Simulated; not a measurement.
# Mending a single-point calculation on InSe

System: InSe (8 atoms in the cell).
Method of run A: DFT, PBEsol, plane waves, PAW, Ueff = 4 eV on In f.

The structure derives from a Materials Project entry. Text and figures count atoms from 1; the logs count them from 0 in places.

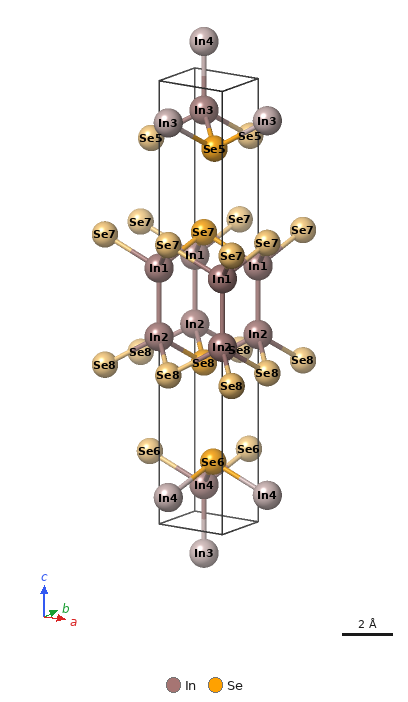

Fig. 1: The structure (ball-and-stick view of the cell of the calculation, seen slightly off an axis; neighbours outside the cell are drawn fainter; atoms are numbered from 1 in the order of the input). Near neighbours in the crystal (not all of them lie inside the picture): In has 1 In at 2.79 Å and 3 Se at 2.62 to 2.71 Å; Se has 3 In at 2.62 to 2.71 Å.

**Input file, run A**
```yaml
crystal:
  lattice:
    - [4.0473293151, 0.0, 0.0]
    - [-2.0236646576, 3.5050900044, 0.0]
    - [0.0, 0.0, 18.05206491]
  atoms:
    - { symbol: In, position: [0.0, 1.0, 0.57739368] }
    - { symbol: In, position: [0.0, 1.0, 0.42260632] }
    - { symbol: In, position: [0.3333333333, 0.6666666667, 0.92260951] }
    - { symbol: In, position: [0.3333333333, 0.6666666667, 0.07739049] }
    - { symbol: Se, position: [0.6761814009, 0.3523628019, 0.85300007] }
    - { symbol: Se, position: [0.6666666667, 0.3333333333, 0.14699993] }
    - { symbol: Se, position: [0.3333333333, 0.6666666667, 0.64701572] }
    - { symbol: Se, position: [0.3333333333, 0.6666666667, 0.35298428] }
basis:
  ecutwfc: 420
kpoints:
  mp_grid: { grid: [12, 12, 2] }
hamiltonian:
  xc: pbesol
  hubbard: { sites: [{ species: In, l: f, u_eff: 4.0 }] }
scf:
  occupations: { method: gaussian, width: 0.05 }
  max_iter: 60
output:
  forces: true
  eigenvalues: true
  stress: true
```

Command:
```bash
dft run input.yaml --threads 2 --pin off --max-ram 5120MiB --backend cpu --events-out ev --progress --plain --runs-dir out
```

Hardware: 2 threads of Intel Xeon @ 2.70GHz, 189 GiB of memory available, shared host.

**Output (run A)**
```
Error: inconsistent input (hamiltonian.hubbard.sites[].l, hamiltonian.hubbard.sites[].shell): the file of In doesn't list 4f, and it can't be added: PBE doesn't bind the shell 4f of the free atom, whose level lies at +1.00 eV. Type an atom or ion with it (hamiltonian.pseudopotentials.projection_atoms), take another file or name another shell
```

Q: What went wrong, and how is the input to be mended?

A: A setting was made wrong on purpose: a U on a shell that isn't there (`hamiltonian.hubbard`). The program refused the input: “inconsistent input (hamiltonian.hubbard.sites[].l, hamiltonian.hubbard.sites[].shell): the file of In doesn't list 4f, and it can't be added: PBE doesn't bind the shell 4f of the free atom, whose level lies at +1.00 eV …”

A run of the same system that converges differs from this input as follows (lines with − go, lines with + come):
```diff
-  hubbard: { sites: [{ species: In, l: f, u_eff: 4.0 }] }
-  max_iter: 60
```

**Output, shortened to warnings, some set-up lines, iterations and results (run B)**
```
Basis set: ecut = 420 eV, 4981 PW (Γ), exchange–correlation on 60×60×250 points (8 copies of the dense FFT grid, shifted against one another)
Symmetry: 2 space group operations
k-points: 86 of 288 (time reversal used)
Initial density: superposition of atomic densities (neutral atoms: chi_scale 0, normalization atom), corrected by the library's trained network
[...]
SCF iter   1: F=—  HF=-43802.278360 eV  |F-HF|=—  |Δ(HF+E_count)|=         —  Δρ=4.18e-3  dr2=8.38e-2  ethr=1.77e-3  ⟨swp⟩=6.0  Hψ=23762  notcnv=0  defer=11
SCF iter   2: F=—  HF=-43802.258630 eV  |F-HF|=—  |Δ(HF+E_count)|=   1.97e-2  Δρ=1.45e-3  dr2=6.04e-3  ethr=7.22e-5  ⟨swp⟩=2.6  Hψ=9576  notcnv=0  defer=646
SCF iter   3: F=—  HF=-43802.257928 eV  |F-HF|=—  |Δ(HF+E_count)|=   7.02e-4  Δρ=6.31e-4  dr2=1.32e-3  ethr=5.21e-6  ⟨swp⟩=2.1  Hψ=8463  notcnv=0  defer=388
SCF iter   4: F=—  HF=-43802.258086 eV  |F-HF|=—  |Δ(HF+E_count)|=   1.58e-4  Δρ=1.81e-4  dr2=1.22e-4  ethr=1.14e-6  ⟨swp⟩=2.0  Hψ=6630  notcnv=0  defer=388
SCF iter   5: F=—  HF=-43802.258159 eV  |F-HF|=—  |Δ(HF+E_count)|=   7.33e-5  Δρ=4.84e-5  dr2=1.57e-5  ethr=1.05e-7  ⟨swp⟩=2.0  Hψ=6830  notcnv=0  defer=388
SCF iter   6: F=—  HF=-43802.258146 eV  |F-HF|=—  |Δ(HF+E_count)|=   1.28e-5  Δρ=3.51e-5  dr2=3.46e-5  ethr=1.35e-8  ⟨swp⟩=2.0  Hψ=6612  notcnv=0  defer=388
SCF iter   7: F=—  HF=-43802.258144 eV  |F-HF|=—  |Δ(HF+E_count)|=   2.22e-6  Δρ=7.38e-6  dr2=3.68e-7  ethr=1.35e-8  ⟨swp⟩=2.0  Hψ=6218  notcnv=0  defer=388
SCF iter   8: F=-43802.258144 eV  HF=-43802.258144 eV  |F-HF|=3.02e-8  |Δ(HF+E_count)|=   3.03e-7  Δρ=2.09e-6  dr2=1.47e-8  ethr=8.62e-11  ⟨swp⟩=9.2  Hψ=22879  notcnv=0
SCF 1 converged in 8 iterations: F = -43802.258144 eV  dr2 = 1.47e-8
SCF converged after 8 iterations
Free energy (F): -43802.258144 eV
Harris-Foulkes:  -43802.258144 eV  (|F-HF|=3.02e-8)
Internal energy: -43802.258144 eV  (E = F + TS)
E sigma→0 (E₀):  -43802.258144 eV
Fermi energy:    6.122720 eV
--- Per-component energies (eV) ---
  E_band       = -1962.713120
  E_kinetic    = 1444.397700
  E_local      = -16980.650490  (includes V_loc(G=0)·N_el)
  E_nonlocal   = -896.911462
  E_hartree    = 7799.981832
  E_xc         = -1264.601691
  E_vxc        = -788.352017  (∫ρ·V_xc dr)
  E_paw        = -23808.272352  (= ΣΔE_a)
  E_vpaw       = -341.159350  (= ΣTr[D̂ρ^β])
  E_aug_tail   = -0.002314  (compensation charges beyond the density's cutoff)
  E_ewald      = -10101.176780
  E_core_change = 4.977412  (= ΣΔE_core)
  E_smearing   = -0.000000  (= −TS)
  E_closure    = 0.000000  (closes the sum)
  Σ components = -43802.258144   (vs F -43802.258144, Δ=0.00e0)
--- Forces (eV/Å), atoms counted from 1 ---
  atom   1  In     0.00000000    -0.00048684    -0.06081352
  atom   2  In    -0.00000000     0.00008729     0.06090381
  atom   3  In    -0.00000000     0.28923144     0.08658265
  atom   4  In    -0.00000000     0.01624022    -0.06083103
  atom   5  Se     0.00000000    -0.30956289    -0.03864985
  atom   6  Se    -0.00000000     0.00378631     0.01294680
  atom   7  Se    -0.00000000     0.00063884     0.01265744
  atom   8  Se    -0.00000000     0.00006436    -0.01280283
  max |Σ_I F_I| component: 6.52e-6 eV/Å
--- Stress (GPa, compression-positive) ---
       -0.731949       0.000000      -0.000000
        0.000000      -1.064388       0.280392
       -0.000000       0.280392      -0.521970
  P = ⅓ Tr σ = -0.7728 GPa (-7.728 kbar)
```

**The two runs side by side**

```csv
quantity,run A,run B
outcome,refused,converged
free energy per atom (eV),–,−5475.2823
gap on the mesh (eV),–,0.64
pressure (GPa),–,−0.77
volume per atom (Å³),–,32.01
largest force (eV/Å),–,0.312
SCF iterations,–,8
irreducible k-points,–,86
plane waves at Γ,–,4981
```
